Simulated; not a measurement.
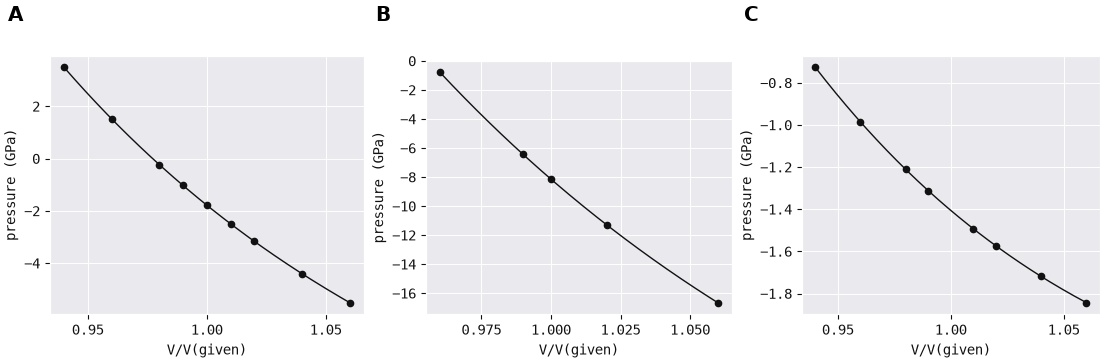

Each panel shows the pressure against V/V(given) for one of these solids: CsI, Pm-3m (No. 221), 47.6 Å³/atom; GeAs, I4mm (No. 107), 20.1 Å³/atom; NbH₂, Fm-3m (No. 225), 7.9 Å³/atom.

Method: periodic Kohn-Sham DFT of a crystal at fixed atoms, scaled to the stated factor times the given cell; pressure positive in compression. Level: LDA.

Which panel belongs to which solid?

A is GeAs (pressure from −5.508 GPa to 3.489 GPa); B is NbH₂ (pressure from −16.7 GPa to −0.8 GPa); C is CsI (pressure from −1.843 GPa to −0.727 GPa).

For CsI, limits of the calculation: no spin-orbit coupling on heavy atoms; the volumes run don't bracket the minimum of the energy, so any equilibrium value is extrapolated.

For GeAs, limits of the calculation: no gap: field gradients move with the k mesh; the atomic fractions, and in a volume scan the shape, are frozen while scaling, which makes layered, chain and framework solids too stiff.

For NbH₂, limits of the calculation: PAW files made with PBE; the volumes run don't bracket the minimum of the energy, so any equilibrium value is extrapolated.

Timing: 22 timed runs behind this (inputs of 2 to 3 atoms) needed 2.2 to 23 s of wall time each (median 8.1 s), on one thread of various Arm Neoverse and Intel Xeon processors. The hosts were shared, so the times are rough. The program was a development build.
